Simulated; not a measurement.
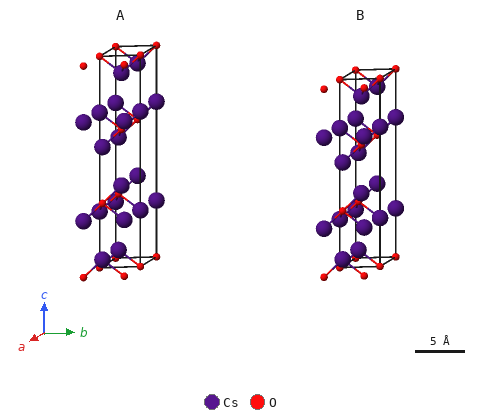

Two geometries of a crystal of Cs$_{2}$O (set up in R-3m), drawn at one scale. One is the start of a relaxation, the other its converged end. Style: ball-and-stick. Shown: the conventional cell (3 times the calculation's cell), repeated 2 × 1 × 1 with one cell outlined, slightly off an axis. Lengths and directions refer to the drawn axes.

Method: DFT PBE+D3(BJ), scalar-relativistic, plane waves, PAW. Set-up: plane-wave cutoff 420 eV; k-point mesh 12 × 12 × 12; occupations gaussian; smearing width 0.02 eV; no spin polarisation; cell and atoms relaxed; force threshold 0.005 eV/Å; at most 50 steps.

**Which of the two is the end point?**

Structure B is the relaxed one. Case: relaxed again under DFT PBE+D3(BJ), scalar-relativistic, plane waves, PAW. The largest moves relative to the cell, 0.17 Å, are those of Cs atoms. O stays in place. The volume changes by −13.9 %, with a = b 4.252 → 4.184 Å (−1.6 %), c 22.592 → 20.085 Å (−11.1 %). Among the contacts that change: Cs–O 2.885 → 2.853 Å. The space group stays R-3m (No. 166). The energy falls by 13.2 meV per atom in 8 accepted moves (11 points after the start). The largest force component goes from 0.002 to 0.0041 eV/Å. Pressure: −0.59 GPa at the start and −0.02 GPa at the end. The line search rejected the trial step at point 2 of the run. At 2 points the geometry stayed and the basis and grid were re-selected for the new cell (energy shift of 1.5 meV per atom at most each time).

Run time: the PBE+D3(BJ) cell relaxation behind this (3 atoms in its input) took 2.3 min of wall time on one thread (processor not recorded). The program was a development build.
